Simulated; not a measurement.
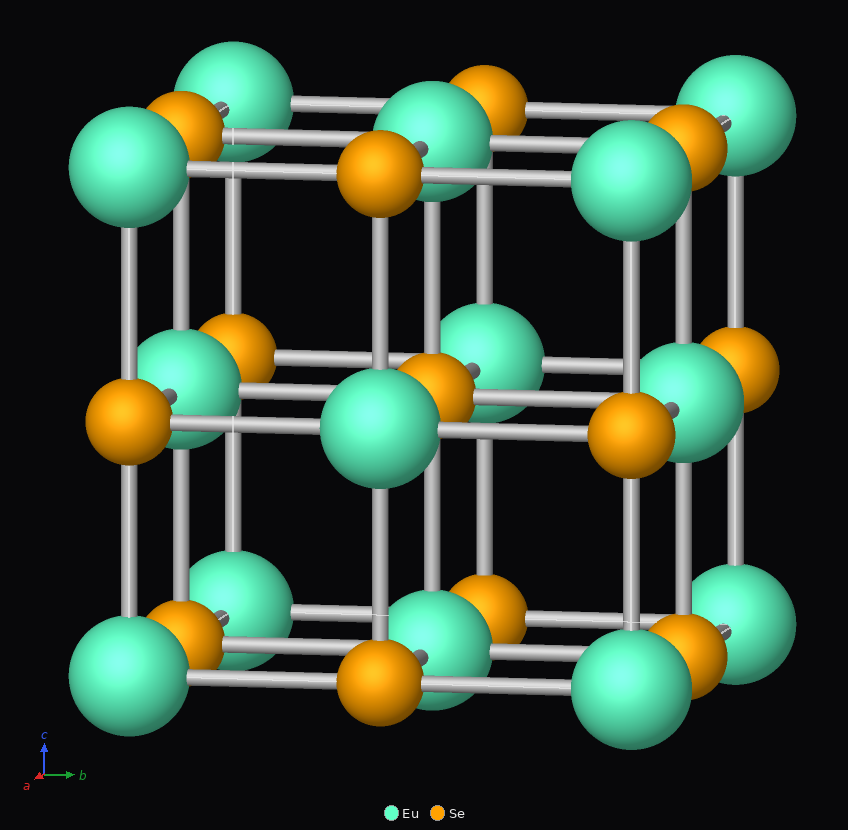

A ball-and-stick rendering, viewed slightly off an axis. The wireframe shows the conventional unit cell.

Cell parameters: a = 6.209 Å, b = 6.209 Å, c = 6.209 Å, α = 90.00°, β = 90.00°, γ = 90.00°.

Connected in the drawing: Eu–Se up to 3.91 Å (cut-off distances).

What is the formula unit?

EuSe. The cell holds 4 Eu, 4 Se, counting shared atoms by their share.

Determine the space group.

Fm-3m (No. 225), with Eu on 4a and Se on 4b.

Which atoms are bonded to Se?

Each Se has six Eu in an octahedral arrangement at about 3.1 Å.

How do the bonded atoms link up through the crystal?

The bonds build a three-dimensional framework.

Provenance: a structure listed in the Materials Project. The cell was then strained or its atoms displaced on purpose. An electronic-structure calculation with the program was run on it.

At this level of theory the cell isn't at rest (stretched, at -5 GPa), so its distances can differ from those at equilibrium, the more so the softer the solid.

Timing: the run behind this (2 atoms in its input) needed 7.7 s of wall time on one thread of AMD EPYC 9R45 (Zen 5). Launch command: `dft run input.yaml --threads 1 --pin off --max-ram 3072MiB --backend cpu --events-out ev --progress --plain --runs-dir out`. The host was shared, so the time is rough. The program was a development build.
